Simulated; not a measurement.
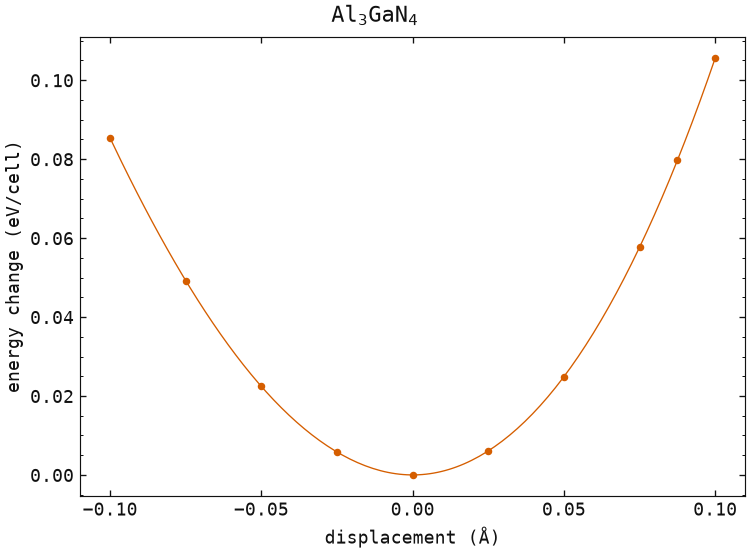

The figure shows the energy change against displacement for Al₃GaN₄, space group P-43m (No. 215).

The given structure:
```yaml
crystal:
  lattice:
    - [4.40124, 0.00000, 0.00000]
    - [0.00000, 4.40124, 0.00000]
    - [0.00000, 0.00000, 4.40124]
  atoms:
    - { symbol: Al, position: [0.50000, 0.50000, 0.00000] }
    - { symbol: Al, position: [0.50000, 0.00000, 0.50000] }
    - { symbol: Al, position: [0.00000, 0.50000, 0.50000] }
    - { symbol: Ga, position: [0.00000, 0.00000, 0.00000] }
    - { symbol: N, position: [0.74446, 0.74446, 0.25554] }
    - { symbol: N, position: [0.74446, 0.25554, 0.74446] }
    - { symbol: N, position: [0.25554, 0.74446, 0.74446] }
    - { symbol: N, position: [0.25554, 0.25554, 0.25554] }
```

How it was computed, with an electronic-structure code: all atoms of one element of a crystal moved along a line, all else fixed, by plane-wave density functional theory with PAW datasets, free energies less that of the undisturbed cell, pressure positive in compression; scalar-relativistic. Level: r2SCAN, no spin polarisation.

- wave cutoff: 500 eV
- k mesh: 6×6×6
- occupations: Gaussian
- smearing width: 0.05 eV
- k shift: (0, 0, 0) (mesh steps)
- start: relaxed
- moved element: Ga
- direction: (0.5774, 0.5774, 0.5774) (Cartesian unit vector)

From this curve and the settings, what does the calculation give for the force along the direction (sum over moved atoms), pressure and gap on the k mesh at the same points?

The force along the direction (sum over moved atoms) falls from 1.62 eV/Å at displacement −0.1000 Å to −2.23 eV/Å at 0.1000 Å, and changes sign near 0.000 Å. The pressure goes from 0.291 GPa at displacement −0.1000 Å to 0.383 GPa at 0.1000 Å, not monotonically, with a low of 0.000 GPa at 0.0000 Å. The gap on the k mesh stays open and runs from 3.487 eV at displacement −0.1000 Å to 3.790 eV at 0.1000 Å, with its largest value, 4.007 eV, at 0.0000 Å.

```csv
displacement (Å),force along the direction (sum over moved atoms) (eV/Å),pressure (GPa),gap on the k mesh (eV)
-0.1000,1.62,0.291,3.487
-0.0750,1.26,0.169,3.626
-0.0500,0.87,0.078,3.760
-0.0250,0.45,0.020,3.889
0.0000,0.00,0.000,4.007
0.0250,-0.49,0.022,3.954
0.0500,-1.02,0.090,3.900
0.0750,-1.60,0.208,3.845
0.0875,-1.91,0.288,3.818
0.1000,-2.23,0.383,3.790
```

Timing: 10 of the runs behind this (r2SCAN single point; inputs of 8 atoms) needed 10 to 14 s of wall time each (median 12 s), on 2 threads of Intel Xeon Platinum 8259CL (Skylake/Cascade Lake). Launch command: `dft run input.yaml --threads 2 --pin off --max-ram 5120MiB --backend cpu --events-out ev --progress --plain --runs-dir out`. The hosts were shared, so the times are rough. The program was a development build.
